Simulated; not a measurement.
**What a change does: single-point calculation on GdRh₃B₂**

System: GdRh₃B₂ (P6/mmm, 6 atoms in the cell).
Method of run 1: DFT, PBE, plane waves, PAW, Ueff = 4 eV on Gd f, spin-polarised.

The structure derives from an entry of the Crystallography Open Database. Text and figures count atoms from 1; the logs count them from 0 in places.

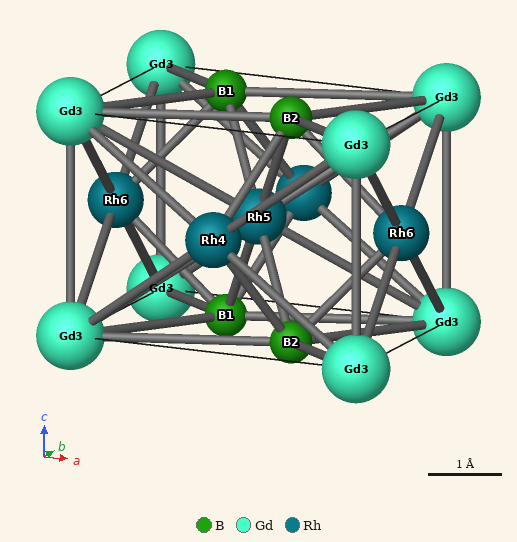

Figure 1. The structure (ball-and-stick view of the cell of the calculation, seen slightly off an axis; atoms are numbered from 1 in the order of the input).

The input, run 1:
```yaml
crystal:
  lattice:
    - [5.41747221, 0.0, 0.0]
    - [-2.7087361, 4.69167331, 0.0]
    - [0.0, 0.0, 3.12033565]
  atoms:
    - { symbol: B, position: [0.3333, 0.6667, 0.0] }
    - { symbol: B, position: [0.6666, 0.3333, 0.0] }
    - { symbol: Gd, position: [0.0, 0.0, 0.0], spin: 7.0 }
    - { symbol: Rh, position: [0.5, 0.0, 0.5] }
    - { symbol: Rh, position: [0.5, 0.5, 0.5] }
    - { symbol: Rh, position: [0.0, 0.5, 0.5] }
kpoints:
  mp_grid: { grid: [4, 4, 6], shift: [0, 0, 0] }
magnetization:
  spin_polarized: true
scf:
  occupations: { method: fermi_dirac }
hamiltonian:
  pseudopotentials: { kind: paw }
  xc: pbe
  hubbard: { sites: [{ species: Gd, l: f, u_eff: 4.0 }], double_counting: fll }
basis:
  ecutwfc: 420
output:
  forces: true
  stress: true
  eigenvalues: true
```

Command:
```bash
dft run input.yaml --threads 1 --pin off --max-ram 2560MiB --backend cpu --events-out ev --progress --plain --runs-dir out
```

Hardware: 1 thread of Intel Xeon (Granite Rapids), 64 GiB of memory available, shared host.

Output, shortened to warnings, some set-up lines, iterations and results (run 1):
```
Basis set: ecut = 420 eV, 1565 PW (Γ), exchange–correlation on 80×80×48 points (8 copies of the dense FFT grid, shifted against one another)
Symmetry: 4 space group operations
k-points: 28 of 96 (time reversal used)
Initial density: superposition of atomic densities (chi_scale 0.1, normalization cell, long waves kept (reshape's long-wave potential 0.00 eV rms))
[...]
SCF iter   1: F=—  HF=-28867.817213 eV  |F-HF|=—  |Δ(HF+E_count)|=         —  Δρ=1.29e-1 (↑1.29e-1 ↓1.24e-1)  dr2=8.63e1  dr2_m=9.78e-2  M=6.885 μB ∫|m|=7.191 μB  β_m=0.30  …
SCF iter   2: F=—  HF=-28857.023247 eV  |F-HF|=—  |Δ(HF+E_count)|=    1.08e1  Δρ=4.13e-2 (↑3.91e-2 ↓4.13e-2)  dr2=6.83e0  dr2_m=1.09e-1  M=7.099 μB ∫|m|=7.207 μB  β_m=0.35  …
SCF iter   3: F=—  HF=-28856.196957 eV  |F-HF|=—  |Δ(HF+E_count)|=   8.26e-1  Δρ=1.92e-2 (↑1.39e-2 ↓1.92e-2)  dr2=2.10e-1  dr2_m=8.98e-2  M=7.060 μB ∫|m|=7.211 μB  β_m=0.60  …
SCF iter   4: F=—  HF=-28856.627876 eV  |F-HF|=—  |Δ(HF+E_count)|=   4.31e-1  Δρ=1.26e-2 (↑5.85e-3 ↓1.26e-2)  dr2=1.27e-1  dr2_m=2.99e-2  M=7.077 μB ∫|m|=7.273 μB  β_m=0.80  …
SCF iter   5: F=—  HF=-28856.832302 eV  |F-HF|=—  |Δ(HF+E_count)|=   2.04e-1  Δρ=2.53e-3 (↑2.08e-3 ↓2.53e-3)  dr2=1.72e-2  dr2_m=4.39e-4  M=7.109 μB ∫|m|=7.348 μB  β_m=0.90  …
SCF iter   6: F=—  HF=-28856.829106 eV  |F-HF|=—  |Δ(HF+E_count)|=   3.20e-3  Δρ=1.05e-3 (↑1.05e-3 ↓8.24e-4)  dr2=2.38e-3  dr2_m=1.42e-4  M=7.139 μB ∫|m|=7.372 μB  β_m=0.81  …
SCF iter   7: F=—  HF=-28856.828169 eV  |F-HF|=—  |Δ(HF+E_count)|=   9.37e-4  Δρ=4.91e-4 (↑4.87e-4 ↓4.91e-4)  dr2=5.70e-4  dr2_m=6.37e-5  M=7.140 μB ∫|m|=7.377 μB  β_m=0.90  …
SCF iter   8: F=—  HF=-28856.828276 eV  |F-HF|=—  |Δ(HF+E_count)|=   1.07e-4  Δρ=1.85e-4 (↑1.85e-4 ↓1.76e-4)  dr2=7.72e-5  dr2_m=5.83e-6  M=7.147 μB ∫|m|=7.387 μB  β_m=0.95  …
SCF iter   9: F=—  HF=-28856.828286 eV  |F-HF|=—  |Δ(HF+E_count)|=   1.03e-5  Δρ=6.04e-5 (↑6.04e-5 ↓4.36e-5)  dr2=1.42e-5  dr2_m=1.41e-7  M=7.148 μB ∫|m|=7.389 μB  β_m=0.98  …
SCF iter  10: F=—  HF=-28856.828287 eV  |F-HF|=—  |Δ(HF+E_count)|=   6.95e-7  Δρ=7.29e-5 (↑7.29e-5 ↓6.93e-5)  dr2=2.48e-5  dr2_m=5.57e-8  M=7.148 μB ∫|m|=7.390 μB  β_m=0.77  …
SCF iter  11: F=—  HF=-28856.828285 eV  |F-HF|=—  |Δ(HF+E_count)|=   2.41e-6  Δρ=1.83e-5 (↑1.34e-5 ↓1.83e-5)  dr2=7.24e-7  dr2_m=4.09e-8  M=7.148 μB ∫|m|=7.390 μB  β_m=0.76  …
SCF iter  12: F=—  HF=-28856.828285 eV  |F-HF|=—  |Δ(HF+E_count)|=   1.82e-7  Δρ=6.10e-6 (↑5.49e-6 ↓6.10e-6)  dr2=8.58e-8  dr2_m=6.62e-9  M=7.148 μB ∫|m|=7.390 μB  β_m=0.80  …
SCF iter  13: F=-28856.828285 eV  HF=-28856.828285 eV  |F-HF|=5.30e-9  |Δ(HF+E_count)|=   4.26e-8  Δρ=4.16e-6 (↑4.16e-6 ↓3.52e-6)  dr2=3.04e-8  dr2_m=5.64e-9  M=7.148 μB …
SCF 1 converged in 13 iterations: F = -28856.828285 eV  dr2 = 3.04e-8
SCF converged after 13 iterations
Magnetization: 7.1478 μB (41.0739 up, 33.9261 down)
Absolute magnetization: 7.3882 μB (∫|ρ↑−ρ↓|, with the PAW one-centre terms)
Spin contamination: 0.1409 ħ² per cell (⟨S²⟩ above its minimum at these occupations)
Per-site moments (μB) at R_I (Å): [(-0.009878587491353433, 0.9111849800837876), (-0.009878587491355114, 0.9111849800837878), (7.119162901812737, 1.287138455625), (-0.02764675349424815, 0.9111853268812974), (-0.027660142923213133, 0.9111849800837878), (-0.027660142923213015, 0.9111849800837876)]
Free energy (F): -28856.828285 eV
Harris-Foulkes:  -28856.828285 eV  (|F-HF|=5.30e-9)
Internal energy: -28856.737506 eV  (E = F + TS)
E sigma→0 (E₀):  -28856.782895 eV
Entropy (-TS):   -0.090779 eV (-15.130 meV/atom)
Fermi energy:    18.725541 eV
--- Per-component energies (eV) ---
  E_band       = -297.854084
  E_kinetic    = 2224.874739
  E_local      = -7244.620056  (includes V_loc(G=0)·N_el)
  E_nonlocal   = 1371.102162
  E_hartree    = 2728.179077
  E_xc         = -967.595652
  E_vxc        = -1170.857630  (∫ρ·V_xc dr)
  E_hubbard    = 0.103227  (on-site DFT+U / exact-exchange correction)
  E_vhub       = -13.876192  (the Hubbard potential's part of the band-sum identity)
  E_paw        = -17365.739346  (= ΣΔE_a)
  E_vpaw       = -920.824448  (= ΣTr[D̂ρ^β])
  E_aug_tail   = 0.002575  (compensation charges beyond the density's cutoff)
  E_ewald      = -9603.044232
  E_smearing   = -0.090779  (= −TS)
  E_closure    = -0.000000  (closes the sum)
  Σ components = -28856.828285   (vs F -28856.828285, Δ=0.00e0)
--- Forces (eV/Å), atoms counted from 1 ---
  atom   1  B      0.00056850    -0.00141849    -0.00000000
  atom   2  B      0.00056850     0.00141849     0.00000000
  atom   3  Gd    -0.00012856     0.00000000    -0.00000000
  atom   4  Rh     0.00021933    -0.00000000     0.00000000
  atom   5  Rh    -0.00061386     0.00048071    -0.00000000
  atom   6  Rh    -0.00061386    -0.00048071    -0.00000000
  max |Σ_I F_I| component: 5.56e-8 eV/Å
--- Stress (GPa, compression-positive) ---
        2.898889       0.000000      -0.000000
        0.000000       2.900677      -0.000000
       -0.000000      -0.000000       2.223042
  P = ⅓ Tr σ = 2.6742 GPa (26.742 kbar)
Occupation matrices written to [file]
```

The input of run 2 differs as follows (lines with − go, lines with + come):
```diff
-  hubbard: { sites: [{ species: Gd, l: f, u_eff: 4.0 }], double_counting: fll }
```

How does run 2 compare with run 1?

The total energies belong to different models, so their difference says nothing on which is more stable or more accurate. The net moment of the cell goes from 7.15 to 7.02 μB. The pressure goes from 2.67 to 2.31 GPa. The number of SCF iterations is the same.

Output, shortened to warnings, some set-up lines, iterations and results (run 2):
```
Basis set: ecut = 420 eV, 1565 PW (Γ), exchange–correlation on 80×80×48 points (8 copies of the dense FFT grid, shifted against one another)
Symmetry: 4 space group operations
k-points: 28 of 96 (time reversal used)
Initial density: superposition of atomic densities (chi_scale 0.1, normalization cell, long waves kept (reshape's long-wave potential 0.00 eV rms))
[...]
SCF iter   1: F=—  HF=-28868.510897 eV  |F-HF|=—  |Δ(HF+E_count)|=         —  Δρ=1.30e-1 (↑1.30e-1 ↓1.27e-1)  dr2=9.10e1  dr2_m=2.27e-2  M=6.752 μB ∫|m|=7.046 μB  β_m=0.30  …
SCF iter   2: F=—  HF=-28857.613939 eV  |F-HF|=—  |Δ(HF+E_count)|=    1.09e1  Δρ=3.95e-2 (↑3.84e-2 ↓3.95e-2)  dr2=7.32e0  dr2_m=3.09e-2  M=6.968 μB ∫|m|=7.053 μB  β_m=0.35  …
SCF iter   3: F=—  HF=-28856.616699 eV  |F-HF|=—  |Δ(HF+E_count)|=   9.97e-1  Δρ=1.45e-2 (↑1.33e-2 ↓1.45e-2)  dr2=2.36e-1  dr2_m=3.62e-2  M=6.873 μB ∫|m|=6.985 μB  β_m=0.50  …
SCF iter   4: F=—  HF=-28856.778920 eV  |F-HF|=—  |Δ(HF+E_count)|=   1.62e-1  Δρ=1.10e-2 (↑7.78e-3 ↓1.10e-2)  dr2=7.94e-2  dr2_m=2.47e-2  M=6.891 μB ∫|m|=7.012 μB  β_m=0.75  …
SCF iter   5: F=—  HF=-28856.973990 eV  |F-HF|=—  |Δ(HF+E_count)|=   1.95e-1  Δρ=6.30e-3 (↑1.15e-3 ↓6.30e-3)  dr2=4.89e-2  dr2_m=7.94e-3  M=6.955 μB ∫|m|=7.104 μB  β_m=0.88  …
SCF iter   6: F=—  HF=-28856.998319 eV  |F-HF|=—  |Δ(HF+E_count)|=   2.43e-2  Δρ=1.62e-3 (↑1.62e-3 ↓1.19e-3)  dr2=3.03e-3  dr2_m=6.58e-4  M=7.040 μB ∫|m|=7.223 μB  β_m=0.82  …
SCF iter   7: F=—  HF=-28857.001130 eV  |F-HF|=—  |Δ(HF+E_count)|=   2.81e-3  Δρ=4.78e-4 (↑4.78e-4 ↓4.01e-4)  dr2=5.43e-4  dr2_m=3.70e-5  M=7.022 μB ∫|m|=7.206 μB  β_m=0.91  …
SCF iter   8: F=—  HF=-28857.001406 eV  |F-HF|=—  |Δ(HF+E_count)|=   2.76e-4  Δρ=2.33e-4 (↑2.33e-4 ↓2.10e-4)  dr2=8.85e-5  dr2_m=8.18e-6  M=7.019 μB ∫|m|=7.206 μB  β_m=0.95  …
SCF iter   9: F=—  HF=-28857.001421 eV  |F-HF|=—  |Δ(HF+E_count)|=   1.48e-5  Δρ=1.23e-4 (↑1.22e-4 ↓1.23e-4)  dr2=6.21e-5  dr2_m=1.07e-6  M=7.020 μB ∫|m|=7.207 μB  β_m=0.87  …
SCF iter  10: F=—  HF=-28857.001421 eV  |F-HF|=—  |Δ(HF+E_count)|=   1.81e-8  Δρ=6.37e-5 (↑6.37e-5 ↓5.69e-5)  dr2=1.45e-5  dr2_m=3.41e-7  M=7.020 μB ∫|m|=7.208 μB  β_m=0.90  …
SCF iter  11: F=—  HF=-28857.001422 eV  |F-HF|=—  |Δ(HF+E_count)|=   1.25e-6  Δρ=2.03e-5 (↑1.75e-5 ↓2.03e-5)  dr2=1.59e-6  dr2_m=7.24e-8  M=7.021 μB ∫|m|=7.209 μB  β_m=0.95  …
SCF iter  12: F=—  HF=-28857.001422 eV  |F-HF|=—  |Δ(HF+E_count)|=   1.22e-7  Δρ=1.17e-5 (↑1.17e-5 ↓7.45e-6)  dr2=2.61e-7  dr2_m=2.33e-8  M=7.021 μB ∫|m|=7.209 μB  β_m=0.78  …
SCF iter  13: F=-28857.001422 eV  HF=-28857.001422 eV  |F-HF|=6.45e-9  |Δ(HF+E_count)|=   1.48e-7  Δρ=2.48e-6 (↑2.31e-6 ↓2.48e-6)  dr2=6.30e-9  dr2_m=2.20e-9  M=7.021 μB …
SCF 1 converged in 13 iterations: F = -28857.001422 eV  dr2 = 6.30e-9
SCF converged after 13 iterations
Magnetization: 7.0211 μB (41.0105 up, 33.9895 down)
Absolute magnetization: 7.2090 μB (∫|ρ↑−ρ↓|, with the PAW one-centre terms)
Spin contamination: 0.1699 ħ² per cell (⟨S²⟩ above its minimum at these occupations)
Per-site moments (μB) at R_I (Å): [(-0.013820689359909068, 0.9111849800837876), (-0.013820689359909632, 0.9111849800837878), (6.994700143898334, 1.287138455625), (-0.014520424282757141, 0.9111853268812974), (-0.0145343827946123, 0.9111849800837878), (-0.014534382794612836, 0.9111849800837876)]
Free energy (F): -28857.001422 eV
Harris-Foulkes:  -28857.001422 eV  (|F-HF|=6.45e-9)
Internal energy: -28856.910378 eV  (E = F + TS)
E sigma→0 (E₀):  -28856.955900 eV
Entropy (-TS):   -0.091044 eV (-15.174 meV/atom)
Fermi energy:    18.696618 eV
--- Per-component energies (eV) ---
  E_band       = -280.669122
  E_kinetic    = 2222.873337
  E_local      = -7249.386504  (includes V_loc(G=0)·N_el)
  E_nonlocal   = 1375.077064
  E_hartree    = 2731.948423
  E_xc         = -966.593961
  E_vxc        = -1169.595249  (∫ρ·V_xc dr)
  E_paw        = -17367.787080  (= ΣΔE_a)
  E_vpaw       = -923.537416  (= ΣTr[D̂ρ^β])
  E_aug_tail   = 0.002575  (compensation charges beyond the density's cutoff)
  E_ewald      = -9603.044232
  E_smearing   = -0.091044  (= −TS)
  E_closure    = 0.000000  (closes the sum)
  Σ components = -28857.001422   (vs F -28857.001422, Δ=0.00e0)
--- Forces (eV/Å), atoms counted from 1 ---
  atom   1  B      0.00060711    -0.00145259    -0.00000000
  atom   2  B      0.00060711     0.00145259     0.00000000
  atom   3  Gd    -0.00015098     0.00000000    -0.00000000
  atom   4  Rh     0.00019178    -0.00000000     0.00000000
  atom   5  Rh    -0.00062753     0.00047260    -0.00000000
  atom   6  Rh    -0.00062753    -0.00047260    -0.00000000
  max |Σ_I F_I| component: 4.78e-8 eV/Å
--- Stress (GPa, compression-positive) ---
        2.307425       0.000000      -0.000000
        0.000000       2.309316      -0.000000
       -0.000000      -0.000000       2.304479
  P = ⅓ Tr σ = 2.3071 GPa (23.071 kbar)
```

The two runs side by side:

| quantity | run 1 | run 2 |
| --- | --- | --- |
| outcome | converged | converged |
| free energy per atom (eV) | −4809.4714 | −4809.5002 |
| energy per atom, smearing taken to zero (eV) | −4809.4638 | −4809.4926 |
| net moment of the cell (μB) | 7.15 | 7.02 |
| absolute moment of the cell (μB) | 7.39 | 7.21 |
| pressure (GPa) | 2.67 | 2.31 |
| largest force (eV/Å) | 0.002 | 0.002 |
| SCF iterations | 13 | 13 |
| irreducible k-points | 28 | 28 |
| plane waves at Γ | 1565 | 1565 |
| wall time (shared host) | 21 s | 19 s |

For run 1: DFT+U on an f shell has many self-consistent states, and spin–orbit coupling is left out here.
